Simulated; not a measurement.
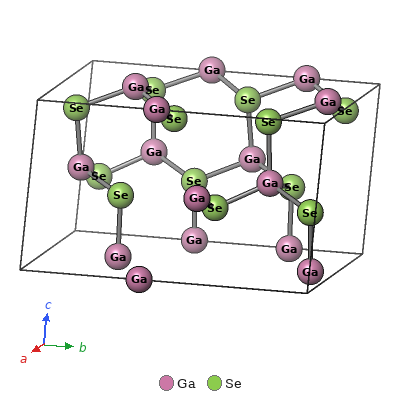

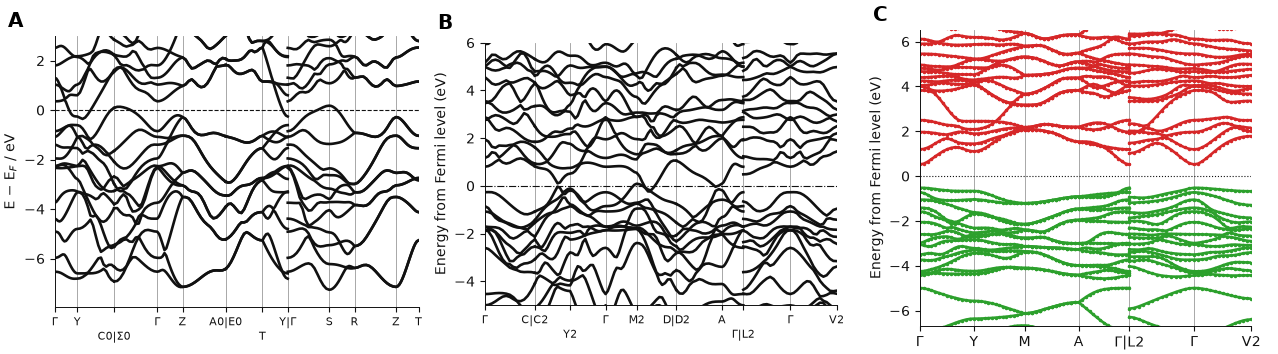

The first picture shows a structure, the second three computed band structures of different materials (energies from the Fermi level, put mid-gap where there is a gap). The structure was calculated with DFT PBE, scalar-relativistic, plane waves, PAW, no spin polarisation.

Which plot belongs to the structure shown?

C. The structure is Ga2Se3, space group Cc (No. 9), 10 atoms in the cell, and the calculation gives a gap of 1.0 eV. The others: A is MoP2, space group Cmc2_1 (No. 36), 6 atoms in the cell (PBE, metal); B is NbAs2, space group C2/m (No. 12), 6 atoms in the cell (PBE, metal).

Timing: 3 timed runs behind this (PBE single point) took 2.4 to 8 min of wall time each, on 1 to 2 threads of various AMD EPYC, Arm Neoverse and Intel Xeon processors. Shared hosts; development build.
